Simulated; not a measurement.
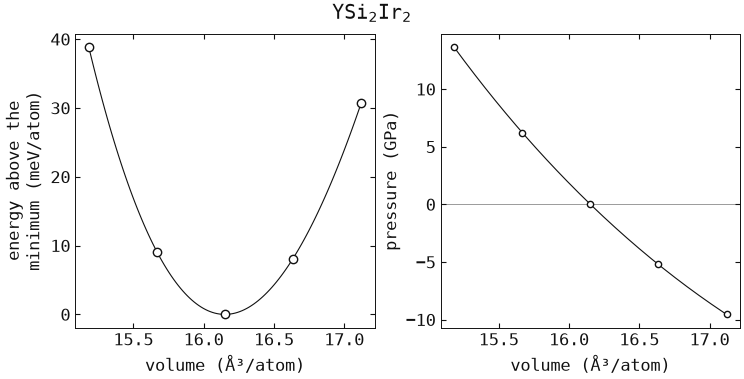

Plotted: energy above the minimum and pressure against volume for YSi₂Ir₂, space group I4/mmm (No. 139).

Cell as given: a = 5.718 Å, b = 5.718 Å, c = 5.718 Å, α = 138.65°, β = 138.65°, γ = 59.90°; 5 atoms.

Computed with an electronic-structure code: third-order Birch-Murnaghan fit to density functional energies at scaled volumes of the given relaxed cell, shape and atoms relaxed at each volume; energies count from the fitted minimum; plane waves with PAW datasets, Γ-centred k mesh. Level: PBEsol, no spin polarisation.

- wave cutoff: 420 eV
- k mesh: 12×12×12
- occupations: Gaussian
- smearing width: 0.1 eV

Question: What equilibrium volume and bulk modulus follow from the curve?

Answer: A third-order Birch–Murnaghan fit gives V0 = 16.15 Å³/atom, B0 = 190 GPa and B′ = 4.9.

Question: Read off the course of the pressure.

Answer: It falls from 13.62 GPa at volume 15.183 Å³/atom to −9.55 GPa at 17.121 Å³/atom, and changes sign near 16.15 Å³/atom.

Question: Is there a gap?

Answer: No, the levels on the k mesh show a metal at every point.

Wall time of the runs with 5 atoms in the input, where recorded: PBEsol cell relaxation, 48 s; PBEsol fixed-volume relaxation (4 runs), 41 to 54 s each. They ran on 2 threads of Arm Neoverse V2. Each time covers all that its run computed. The hosts were shared, and the program was a development build.
